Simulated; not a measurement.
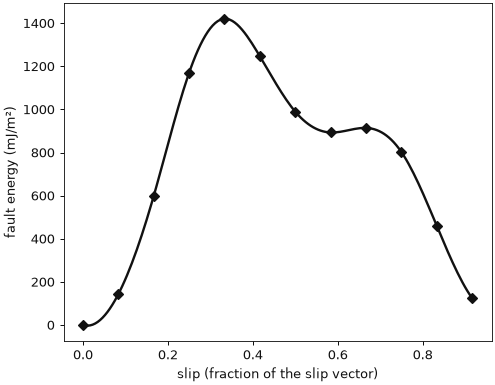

Caption: Fault energy against slip for ZnS, space group F-43m (No. 216).

The highest fault energy among the points, a lower bound to the barrier to rigid slip along this vector, is 1420 mJ/m² at slip 0.333; a local minimum of 893 mJ/m² at slip 0.583 lies on this line, which needn't make it a metastable fault. The spacing at cut is 2.34 Å.

Method: rigid slide of a crystal across a plane by tilting cell vector c, one fault a cell, unrelaxed, by plane-wave density functional theory with PAW datasets, free energies less that of the undisturbed cell; scalar-relativistic. Level: r2SCAN, no spin polarisation.

```
          setting                                       value
      wave cutoff                                      500 eV
           k mesh                                       7×7×3
      occupations                                    Gaussian
   smearing width                                     0.05 eV
          k shift                      (0, 0, 0) (mesh steps)
            start                                    as given
height of the cut               0 (fraction of cell vector c)
      slip vector  (1, 1) (multiples of cell vectors a and b)
```

Structure:
```
CELL_PARAMETERS angstrom
2.70465 -2.70465 0.00000
2.70465 0.00000 -2.70465
5.40930 5.40930 5.40930
ATOMIC_POSITIONS crystal
Zn 0.66667 0.66667 0.12503
Zn 0.00000 0.00000 0.79170
Zn 0.33333 0.33333 0.45837
S 0.66667 0.66667 0.87503
S 0.00000 0.00000 0.54170
S 0.33333 0.33333 0.20837
```

Caveats: odd k mesh can miss points on the zone edge; reference crystal is not relaxed.

Run times: 12 of the runs behind this (r2SCAN single point; inputs of 6 atoms) needed 8.2 to 20 s of wall time each (median 19 s), on 2 threads of Arm Neoverse V2. Launch command: `dft run input.yaml --threads 2 --pin off --max-ram 5120MiB --backend cpu --events-out ev --progress --plain --runs-dir out`. The hosts were shared, so the times are rough. The program was a development build.
